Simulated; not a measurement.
A series of calculations on GaSb and related structures

Part 1: Relaxation

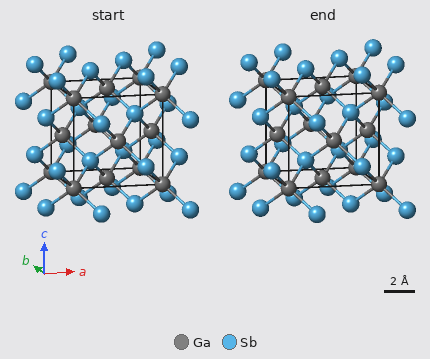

The structure of solid GaSb (set up in F-43m) before (left) and after (right) a relaxation, at one scale.

The picture is a ball-and-stick view of the conventional cell (4 times the calculation's cell), seen slightly off an axis. Lengths and directions refer to the drawn axes.

Theory: DFT PBE, scalar-relativistic, plane waves, PAW. Set-up: plane-wave cutoff 420 eV; k-point mesh 12 × 12 × 12; occupations gaussian; smearing width 0.1 eV; no spin polarisation; cell and atoms relaxed; force threshold 0.005 eV/Å; at most 80 steps.

Q: Describe what moved and what it gained.

A: Over 3 accepted moves (5 points after the start) the energy falls by 19.0 meV per cell of the calculation. All forces vanish by symmetry, so only the cell relaxes. The pressure goes from 2.33 to 0.00 GPa. The SCF was repeated twice at an unchanged geometry on a basis and grid sized afresh for the cell, which shifted the energy by 0.5 meV per cell of the calculation at most. No atom moves by more than 0.005 Å relative to the cell. The drawn cell changes as follows: a = b = c 6.118 → 6.214 Å (+1.6 %); the volume changes by +4.8 %. Some distances before and after: Ga–Sb 2.649 → 2.691 Å. The space group stays F-43m (No. 216).

Part 2: Relaxation

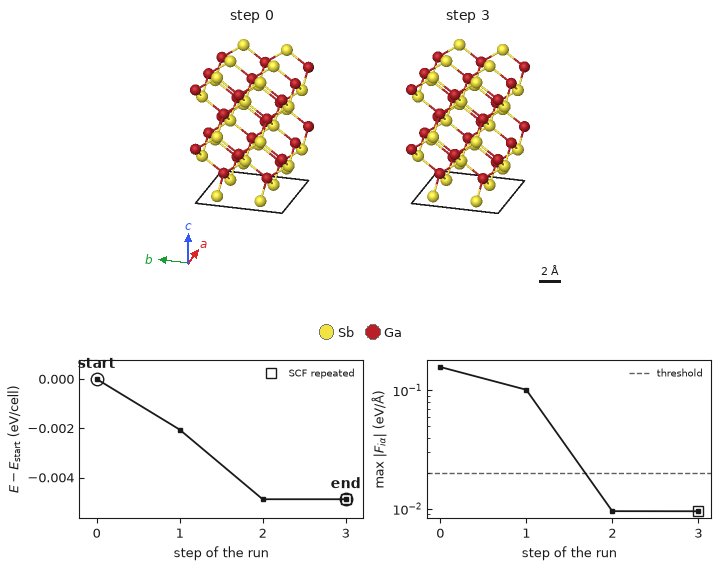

First and last geometry of a relaxation of a slab of composition Ga₄Sb₅ (cut from the F-43m phase), with the history of the run. The picture is a ball-and-stick view of the 2 × 2 repeat of the cell, outlined in the plane, without the vacuum, seen from a free direction.

Case: (1 0 0) slab, atoms relaxed. The slab is the (1 0 0) face of GaSb.

Computed with DFT PBE, scalar-relativistic, plane waves, PAW. (plane-wave cutoff 420 eV; k-point mesh 8 × 8 × 1; occupations gaussian; smearing width 0.1 eV; no spin polarisation; dipole correction; atoms relaxed in a fixed cell; force threshold 0.02 eV/Å; at most 60 steps)

Question: Read the history and describe the run.

Answer: It converged. The energy falls by 4.9 meV per cell of the calculation in 2 accepted moves (3 points after the start). The largest force component goes from 0.16 to 0.0096 eV/Å. 1 step only repeated the SCF at the same geometry. The largest moves, 0.035 Å, are those of Ga atoms. Largest moves by element: Ga 0.035 Å, Sb 0.022 Å. The cell doesn't change. Some distances before and after: Ga–Sb 2.691 → 2.709 Å, Ga–Sb 2.691 → 2.683 Å.

Part 3: A change

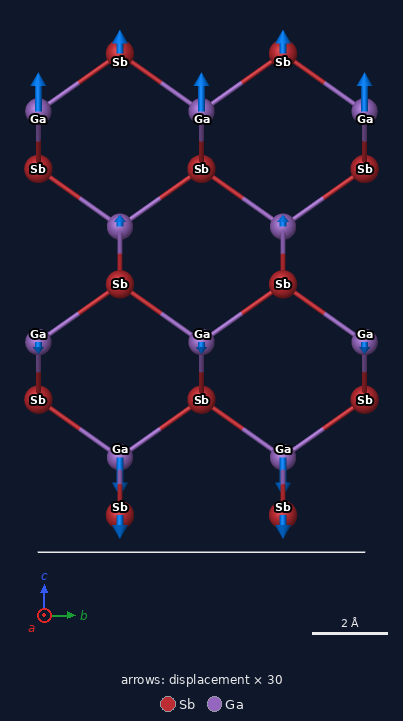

A (1 0 0) slab of GaSb as cut from the relaxed bulk. The blue arrows show how the atoms are displaced, magnified 30 times. The picture is a ball-and-stick view of the 2 × 2 repeat of the cell, outlined in the plane, without the vacuum, seen along the a axis.

Method: DFT PBE, scalar-relativistic, plane waves, PAW. Settings: plane-wave cutoff 420 eV; occupations gaussian; smearing width 0.1 eV; no spin polarisation. The k-mesh is chosen for each cell (8×8×11, 8×8×1).

Q: Describe the change and its computed effect.

A: The atoms of the slab are relaxed at the bulk's in-plane cell. The slab isn't stoichiometric; relaxing it gains 0.002 J/m². The top spacing, between the Sb and Ga planes, goes from 1.55 to 1.54 Å (−0.9 %), the bottom one (Sb to Ga) from 1.55 to 1.54 Å (−0.9 %). The cell doesn't change. The largest moves relative to the structure's centre, 0.035 Å, are those of Ga atoms. By element the largest moves are Ga 0.035 Å, Sb 0.022 Å. Some distances before and after: Ga–Sb 2.691 → 2.683 to 2.709 Å.

Wall time of the runs, where recorded: PBE cell relaxation (2 atoms), 9.5 s on 2 threads of AMD EPYC 9R45 (Zen 5); PBE single point (2 runs, 2 to 9 atoms), 22 s to 2.2 min each on one thread of Arm Neoverse V2; PBE relaxation (9 atoms), 7.4 min on one thread of Arm Neoverse V2. Launch command of the longest: `dft run input.yaml --threads 1 --pin off --max-ram 2560MiB --backend cpu --events-out ev --progress --plain --runs-dir out`. This isn't a like-for-like benchmark. The hosts were shared with other jobs. The program was a development build.
